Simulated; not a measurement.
# Two runs on ZrS

System: ZrS (P4/nmm, 4 atoms in the cell).
Method of the first run: DFT PBE, scalar-relativistic, plane waves, PAW, no spin polarisation.

The structure derives from an entry of the Crystallography Open Database. Text and figures count atoms from 1; the logs count them from 0 in places.

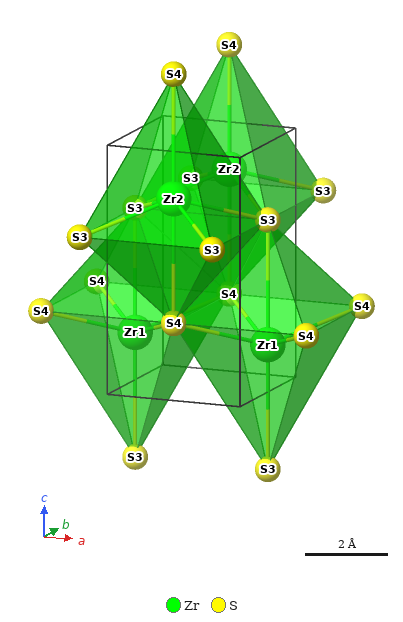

Fig. 1: The structure (polyhedral view of the cell of the calculation, seen slightly off an axis; polyhedra are completed across the faces of the cell; atoms are numbered from 1 in the order of the input).

## The input, the first run
```yaml
crystal:
  lattice:
    - [3.55, 0.0, 0.0]
    - [0.0, 3.55, 0.0]
    - [0.0, 0.0, 6.31]
  atoms:
    - { symbol: Zr, position: [0.0, 0.5, 0.19] }
    - { symbol: Zr, position: [0.5, 0.0, 0.81] }
    - { symbol: S, position: [0.0, 0.5, 0.69] }
    - { symbol: S, position: [0.5, 0.0, 0.31] }
basis:
  ecutwfc: 420
kpoints:
  mp_grid: { grid: [16, 16, 8] }
hamiltonian:
  xc: pbe
scf:
  occupations: { method: gaussian, width: 0.15 }
output:
  forces: true
  stress: true
  eigenvalues: true
```

Launched with:
```bash
dft run input.yaml --threads 1 --pin off --max-ram 1228MiB --backend cpu --events-out ev --progress --plain --runs-dir out
```

Hardware: 1 thread of an x86-64 CPU, shared host.

## Output, shortened to warnings, some set-up lines, iterations and results (the first run)
```
Basis set: ecut = 420 eV, 1529 PW (Γ), exchange–correlation on 48×48×90 points (8 copies of the dense FFT grid, shifted against one another)
Symmetry: 16 space group operations
k-points: 225 of 2048
Initial density: superposition of atomic densities (neutral atoms: chi_scale 0, normalization atom), corrected by the library's trained network
[...]
SCF iter   1: F=—  HF=-10177.372799 eV  |F-HF|=—  |Δ(HF+E_count)|=         —  Δρ=3.24e-3  dr2=4.60e-3  ethr=1.77e-3  ⟨swp⟩=5.1  Hψ=21462  notcnv=0
SCF iter   2: F=—  HF=-10177.372583 eV  |F-HF|=—  |Δ(HF+E_count)|=   2.16e-4  Δρ=1.91e-3  dr2=1.55e-3  ethr=1.28e-5  ⟨swp⟩=2.2  Hψ=9371  notcnv=0
SCF iter   3: F=—  HF=-10177.373664 eV  |F-HF|=—  |Δ(HF+E_count)|=   1.08e-3  Δρ=2.42e-4  dr2=3.55e-5  ethr=4.32e-6  ⟨swp⟩=2.6  Hψ=8478  notcnv=0
SCF iter   4: F=—  HF=-10177.373908 eV  |F-HF|=—  |Δ(HF+E_count)|=   2.43e-4  Δρ=8.42e-5  dr2=4.02e-6  ethr=9.86e-8  ⟨swp⟩=2.7  Hψ=8593  notcnv=0
SCF iter   5: F=—  HF=-10177.373909 eV  |F-HF|=—  |Δ(HF+E_count)|=   1.43e-6  Δρ=1.79e-5  dr2=1.93e-7  ethr=1.12e-8  ⟨swp⟩=3.0  Hψ=9249  notcnv=0
SCF iter   6: F=-10177.373909 eV  HF=-10177.373909 eV  |F-HF|=1.38e-9  |Δ(HF+E_count)|=   7.44e-9  Δρ=3.26e-6  dr2=7.19e-9  ethr=2.78e-10  ⟨swp⟩=4.3  Hψ=17297  notcnv=0
SCF 1 converged in 6 iterations: F = -10177.373909 eV  dr2 = 7.19e-9
SCF converged after 6 iterations
Free energy (F): -10177.373909 eV
Harris-Foulkes:  -10177.373909 eV  (|F-HF|=1.38e-9)
Internal energy: -10177.354357 eV  (E = F + TS)
E sigma→0 (E₀):  -10177.364133 eV
Entropy (-TS):   -0.019552 eV (-4.888 meV/atom)
Fermi energy:    12.644374 eV
--- Per-component energies (eV) ---
  E_band       = -198.553355
  E_kinetic    = 879.347296
  E_local      = -1551.414391  (includes V_loc(G=0)·N_el)
  E_nonlocal   = 215.131862
  E_hartree    = 493.309400
  E_xc         = -518.574093
  E_vxc        = -558.285747  (∫ρ·V_xc dr)
  E_paw        = -7108.208557  (= ΣΔE_a)
  E_vpaw       = -169.950004  (= ΣTr[D̂ρ^β])
  E_aug_tail   = 0.000052  (compensation charges beyond the density's cutoff)
  E_ewald      = -2586.945926
  E_smearing   = -0.019552  (= −TS)
  E_closure    = -0.000000  (closes the sum)
  Σ components = -10177.373909   (vs F -10177.373909, Δ=0.00e0)
--- Forces (eV/Å), atoms counted from 1 ---
  atom   1  Zr     0.00000000     0.00000000    -0.50607696
  atom   2  Zr     0.00000000     0.00000000     0.50607696
  atom   3  S      0.00000000     0.00000000    -0.12123155
  atom   4  S      0.00000000     0.00000000     0.12123155
  max |Σ_I F_I| component: 0.00e0 eV/Å
--- Stress (GPa, compression-positive) ---
       -5.027372       0.000000       0.000000
        0.000000      -5.027372       0.000000
        0.000000       0.000000      -8.835391
  P = ⅓ Tr σ = -6.2967 GPa (-62.967 kbar)
```

For the second run the input was changed thus:
```diff
-  mp_grid: { grid: [16, 16, 8] }
+  mp_grid: { grid: [14, 14, 8] }
```

Predict how the results change.

The free energy of the second run is 0.09 meV per atom higher, which measures how much it depends on this numerical setting. The number of SCF iterations is the same. The irreducible k-points go from 225 to 180.

## Output, shortened to warnings, some set-up lines, iterations and results (the second run)
```
Basis set: ecut = 420 eV, 1529 PW (Γ), exchange–correlation on 48×48×90 points (8 copies of the dense FFT grid, shifted against one another)
Symmetry: 16 space group operations
k-points: 180 of 1568
Initial density: superposition of atomic densities (neutral atoms: chi_scale 0, normalization atom), corrected by the library's trained network
[...]
SCF iter   1: F=—  HF=-10177.372366 eV  |F-HF|=—  |Δ(HF+E_count)|=         —  Δρ=3.25e-3  dr2=4.83e-3  ethr=1.77e-3  ⟨swp⟩=5.2  Hψ=17226  notcnv=0
SCF iter   2: F=—  HF=-10177.372262 eV  |F-HF|=—  |Δ(HF+E_count)|=   1.04e-4  Δρ=1.92e-3  dr2=1.64e-3  ethr=1.34e-5  ⟨swp⟩=2.1  Hψ=7448  notcnv=0
SCF iter   3: F=—  HF=-10177.373310 eV  |F-HF|=—  |Δ(HF+E_count)|=   1.05e-3  Δρ=2.37e-4  dr2=3.48e-5  ethr=4.56e-6  ⟨swp⟩=2.6  Hψ=6890  notcnv=0
SCF iter   4: F=—  HF=-10177.373554 eV  |F-HF|=—  |Δ(HF+E_count)|=   2.44e-4  Δρ=7.96e-5  dr2=3.67e-6  ethr=9.67e-8  ⟨swp⟩=2.7  Hψ=6887  notcnv=0
SCF iter   5: F=—  HF=-10177.373555 eV  |F-HF|=—  |Δ(HF+E_count)|=   1.35e-6  Δρ=1.71e-5  dr2=1.72e-7  ethr=1.02e-8  ⟨swp⟩=3.0  Hψ=7372  notcnv=0
SCF iter   6: F=-10177.373555 eV  HF=-10177.373555 eV  |F-HF|=1.74e-9  |Δ(HF+E_count)|=   1.73e-8  Δρ=3.09e-6  dr2=5.96e-9  ethr=2.78e-10  ⟨swp⟩=4.3  Hψ=13750  notcnv=0
SCF 1 converged in 6 iterations: F = -10177.373555 eV  dr2 = 5.96e-9
SCF converged after 6 iterations
Free energy (F): -10177.373555 eV
Harris-Foulkes:  -10177.373555 eV  (|F-HF|=1.74e-9)
Internal energy: -10177.354314 eV  (E = F + TS)
E sigma→0 (E₀):  -10177.363935 eV
Entropy (-TS):   -0.019240 eV (-4.810 meV/atom)
Fermi energy:    12.641905 eV
--- Per-component energies (eV) ---
  E_band       = -198.539370
  E_kinetic    = 879.346455
  E_local      = -1551.430593  (includes V_loc(G=0)·N_el)
  E_nonlocal   = 215.135178
  E_hartree    = 493.323450
  E_xc         = -518.573778
  E_vxc        = -558.285545  (∫ρ·V_xc dr)
  E_paw        = -7108.209152  (= ΣΔE_a)
  E_vpaw       = -169.950763  (= ΣTr[D̂ρ^β])
  E_aug_tail   = 0.000052  (compensation charges beyond the density's cutoff)
  E_ewald      = -2586.945926
  E_smearing   = -0.019240  (= −TS)
  E_closure    = -0.000000  (closes the sum)
  Σ components = -10177.373555   (vs F -10177.373555, Δ=0.00e0)
--- Forces (eV/Å), atoms counted from 1 ---
  atom   1  Zr     0.00000000     0.00000000    -0.49633882
  atom   2  Zr     0.00000000     0.00000000     0.49633882
  atom   3  S      0.00000000     0.00000000    -0.11354846
  atom   4  S      0.00000000     0.00000000     0.11354846
  max |Σ_I F_I| component: 0.00e0 eV/Å
--- Stress (GPa, compression-positive) ---
       -5.037205       0.000000       0.000000
        0.000000      -5.037205       0.000000
        0.000000       0.000000      -8.831253
  P = ⅓ Tr σ = -6.3019 GPa (-63.019 kbar)
```

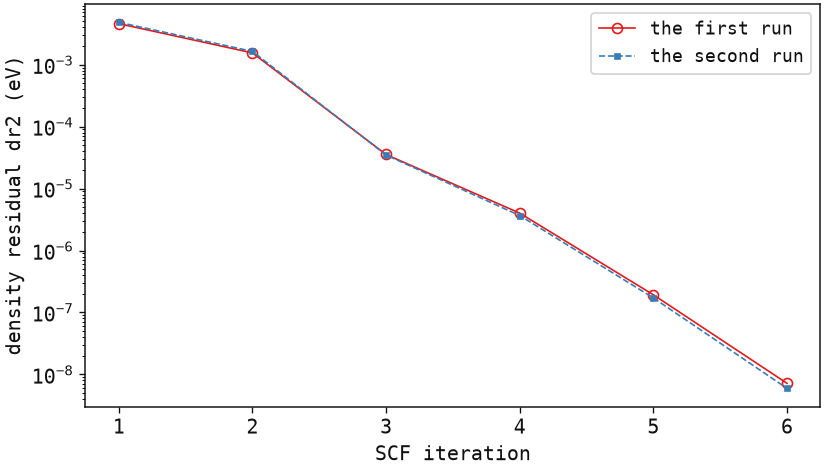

Fig. 2: Convergence of the two runs: density residual dr2 against the SCF iteration. The first run takes 6 iterations in all, and the second run takes 6.

## The two runs side by side

| quantity | the first run | the second run |
| --- | --- | --- |
| outcome | converged | converged |
| free energy per atom (eV) | −2544.3435 | −2544.3434 |
| energy per atom, smearing taken to zero (eV) | −2544.3410 | −2544.3410 |
| gap on the mesh (eV) | 0.00 | 0.00 |
| pressure (GPa) | −6.30 | −6.30 |
| largest force (eV/Å) | 0.506 | 0.496 |
| SCF iterations | 6 | 6 |
| irreducible k-points | 225 | 180 |
| plane waves at Γ | 1529 | 1529 |
| wall time (shared host) | 14 s | 11 s |
